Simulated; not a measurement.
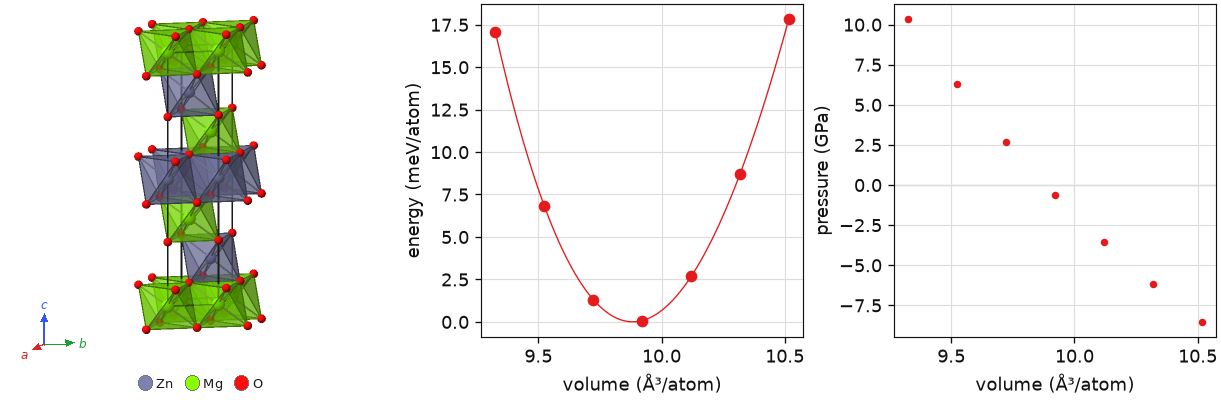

Calculation: plane-wave DFT, no spin polarisation; energies at scaled volumes of the given cell, shape and fractions fixed, counted from the fit's minimum, third-order Birch-Murnaghan fit. Level: PBE.

| setting | value |
| --- | --- |
| k mesh | 10×10×10 |
| occupations | Fermi–Dirac |
| smearing width | 0.05 eV |
| potentials | built-in PAW |
| wave cutoff | 420 eV |
| density cutoff | 1680 eV |

Cell as given: a = 5.249 Å, b = 5.249 Å, c = 5.249 Å, α = 33.70°, β = 33.70°, γ = 33.70°; 4 atoms.

Caption: Energy and pressure against volume for MgZnO₂, space group R-3m (No. 166). The conventional cell is drawn beside the plot.

A third-order Birch–Murnaghan fit gives V0 = 9.88 Å³/atom, B0 = 157 GPa and B′ = 4.3. The energy is 17.08 meV/atom at volume 9.33 Å³/atom and 17.82 meV/atom at 10.52 Å³/atom; the lowest computed point is at volume 9.92 Å³/atom (0.07 meV/atom), and no other minimum shows. The pressure falls from 10.33 GPa at volume 9.33 Å³/atom to −8.53 GPa at 10.52 Å³/atom, and changes sign near 9.88 Å³/atom.

Limits of the calculation: the atomic fractions, and in a volume scan the shape, are frozen while scaling, which makes layered, chain and framework solids too stiff.

Time and hardware: the PBE equation of state behind this (4 atoms in its input) took 17 s of wall time on 2 threads of Arm Neoverse V2. The host was shared with other jobs. The program was a development build.
